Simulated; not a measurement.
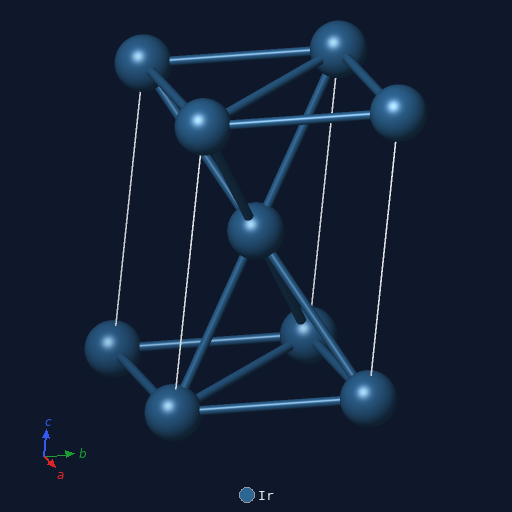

System: Ir, space group Fm-3m (No. 225). The picture shows the cell.

The given structure:
```yaml
crystal:
  lattice:
    - [0.00000, -1.91970, -1.91970]
    - [-1.91970, 0.00000, -1.91970]
    - [1.91970, 1.91970, -3.83940]
  atoms:
    - { symbol: Ir, position: [0.50000, 0.50000, 0.50000] }
    - { symbol: Ir, position: [0.00000, 0.00000, 0.00000] }
```

Displacement pattern for amplitude 1 (x, y, z for each atom, in the order of the cell):
```json
{"atom": "Ir1", "x": "-0.41", "y": "-0.41", "z": "-0.82"}
{"atom": "Ir2", "x": "0.41", "y": "0.41", "z": "0.82"}
```

Calculation: a normal mode of the cell frozen into a crystal at growing amplitude, by plane-wave density functional theory with PAW datasets, free energies less that of the undisturbed cell, pressure positive in compression; scalar-relativistic. Level: LDA, no spin polarisation.

wave cutoff 420 eV; k mesh 24×24×20; occupations Gaussian; smearing width 0.15 eV; k shift (0, 0, 0) (mesh steps); start as given.

The points at mode amplitude −0.225, −0.075, 0.15 and 0.3 follow from computed ones by symmetry.

Describe the result: the energy change, force along the mode and pressure against mode amplitude. The mode amplitude takes the values −0.3000, −0.2250, −0.1500, −0.0750, 0.0000, 0.0375, 0.0750, 0.1125, 0.1500, 0.1875, 0.2250, 0.2625, 0.3000 Å.

The energy rises on both sides of the starting structure, which is therefore the lowest of these points. The energy change is 642.3 meV/cell at mode amplitude −0.3000 Å and 642.3 meV/cell at 0.3000 Å; the lowest computed point is at mode amplitude 0.0000 Å (0.0 meV/cell), and no other minimum shows. The force along the mode falls from 3.27 eV/Å at mode amplitude −0.3000 Å to −3.27 eV/Å at 0.3000 Å, and changes sign near 0.000 Å. The pressure goes from 4.1 GPa at mode amplitude −0.3000 Å to 4.1 GPa at 0.3000 Å, not monotonically, with a low of −8.5 GPa at 0.0000 Å, and changes sign near −0.235 Å and 0.235 Å. The phonon wavenumber is 113 cm⁻¹.

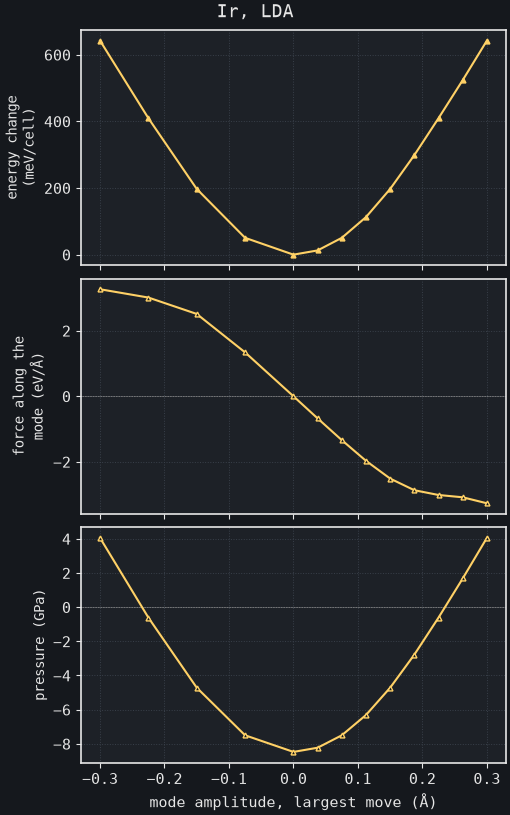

Note: reference crystal is not relaxed.

Timing: 9 of the runs behind this (LDA single point; inputs of 2 atoms) took 11 to 17 s of wall time each (median 13 s), on 2 threads of AMD EPYC 9R45 (Zen 5). Launch command: `dft run input.yaml --threads 2 --pin off --max-ram 5120MiB --backend cpu --events-out ev --progress --plain --runs-dir out`. The hosts were shared, and the program was a development build.
